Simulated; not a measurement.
Al8Ga9CuN18: several calculations on one system

## 1. Relaxation

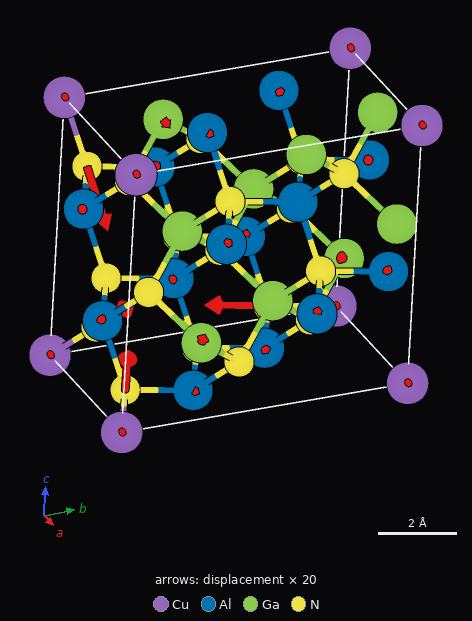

A relaxation of a defect cell of composition Al8Ga9CuN18. The starting structure is drawn; red arrows show the displacements, magnified 20 times.

A ball-and-stick model of the cell of the calculation, seen slightly off an axis.

Case: Cu on a Al site (a), charge +0, atoms relaxed at the host's cell.

The calculation used DFT PBE, scalar-relativistic, plane waves, PAW. (plane-wave cutoff 420 eV; k-point mesh 2 × 2 × 2; occupations gaussian; smearing width 0.01 eV; mesh shifted by (0.5, 0.5, 0.5); collinear spin; atoms relaxed in a fixed cell; force threshold 0.025 eV/Å; at most 45 steps)

Which element moves most?

Nitrogen: up to 0.093 Å, against 0.015 Å for gallium.

What did the optimiser do to the structure, and how much energy did it gain?

The largest moves, 0.093 Å, are those of N atoms. By element the largest moves are N 0.093 Å, Ga 0.015 Å, Al 0.010 Å, Cu 0.007 Å. The lattice vectors keep their values. Some distances before and after: Cu–N 1.920 → 2.015 Å, Cu–N 1.909 → 1.984 Å, Ga–N 1.983 → 1.957 Å, Al–N 1.920 → 1.897 Å. Among the angles between lasting bonds that change: Al–N–Al 111.4° → 114.5°, N–Al–N 111.4° → 108.4°, Cu–N–Al 111.4° → 108.5°. The energy falls by 0.247 eV per cell of the calculation in 4 accepted moves (5 points after the start). The largest force component goes from 1.4 to 0.00089 eV/Å. The line search rejected the trial step at point 3 of the run, counted from 0. The run took 83 s on 4 threads of Arm Neoverse V2, with other jobs on the host, peak memory 1.5 GiB.

Limits of the set-up: the periodic images lie only 7.5 Å apart, so the values are limited by the cell's size.

## 2. Relaxation

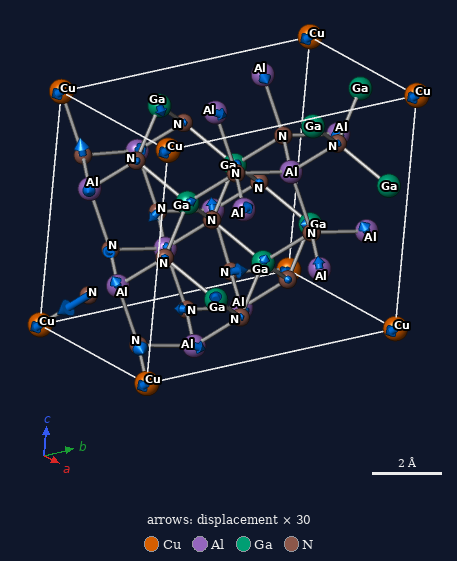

A relaxation of a defect cell of composition Al₈Ga₉CuN₁₈ (cell charge +1). The starting structure is drawn; blue arrows show the displacements, magnified 30 times.

The picture is a ball-and-stick view of the cell of the calculation, seen slightly off an axis.

Case: Cu on a Al site (a), charge +1, atoms relaxed at the host's cell.

All numbers below come from DFT PBE, scalar-relativistic, plane waves, PAW. Settings: plane-wave cutoff 420 eV; k-point mesh 2 × 2 × 2; occupations gaussian; smearing width 0.01 eV; mesh shifted by (0.5, 0.5, 0.5); collinear spin; atoms relaxed in a fixed cell; force threshold 0.025 eV/Å; at most 45 steps.

Q: What did the optimiser do to the structure, and how much energy did it gain?

A: The energy falls by 45.1 meV per cell of the calculation in 3 geometry steps. Largest force component: 0.47 eV/Å at the start, 0.013 eV/Å at the end. The atom that moves furthest is an N atom (0.043 Å along [−1 −1 −1]). By element the largest moves are N 0.043 Å, Cu 0.014 Å, Al 0.013 Å, Ga 0.012 Å. The cell doesn't change. Some distances before and after: Cu–N 1.984 → 1.955 Å, Ga–N 1.939 → 1.963 Å, Cu–N 2.015 → 1.993 Å, Al–N 1.897 → 1.914 Å. The run took 81 s on 4 threads of Arm Neoverse V2, on a shared host, peak memory 1.5 GiB.

Limits of the set-up: the k-point mesh may be coarse for a cell with partly filled bands; the periodic images lie only 7.5 Å apart, so the values are limited by the cell's size; the cell is charged, on a uniform background, and energies carry no finite-size correction.

## 3. Defect

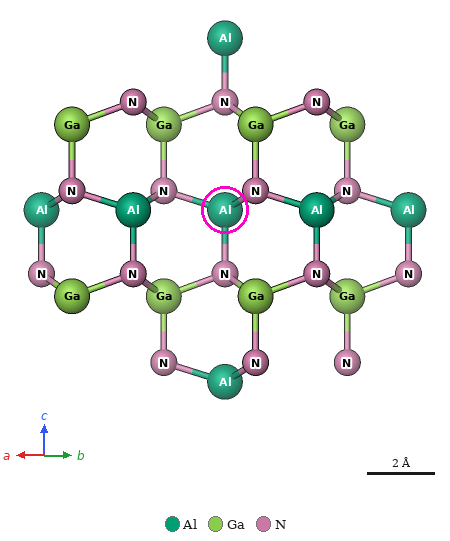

Perfect AlGaN₂. A ball-and-stick model of the atoms within 6.0 Å of one point, in a slice 3.4 Å thick across the line of sight, seen along [110].

All numbers below come from DFT PBE, scalar-relativistic, plane waves, PAW. (plane-wave cutoff 420 eV; k-point mesh 2 × 2 × 2; occupations gaussian; smearing width 0.01 eV; mesh shifted by (0.5, 0.5, 0.5); collinear spin) The cell is small and the k-mesh coarse, so the numbers are rough. The axes drawn are those of the host's conventional cell.

An aluminium atom is replaced by copper at the ringed place, in charge state 0. The supercell has 36 sites, and the atoms are relaxed at the host's cell.

Q: How do the neighbours respond?

A: In the host the Al atom has 4 N at 1.91 to 1.92 Å; the Cu atom ends with 4 N at 1.98 to 2.02 Å. Of the host's atoms, a nitrogen atom moves furthest from its site, by 0.09 Å. The cell's net moment is 2.00 μB. Relaxing the atoms from the host's sites lowers the energy by 0.25 eV. At a tolerance of 0.02 Å the relaxed supercell has space group R3m.

The relaxed defect, seen from the same direction:

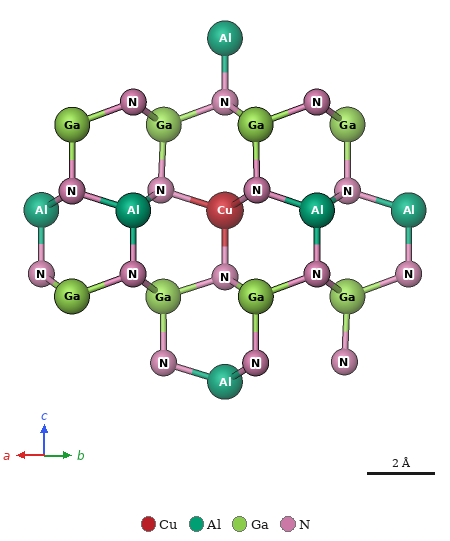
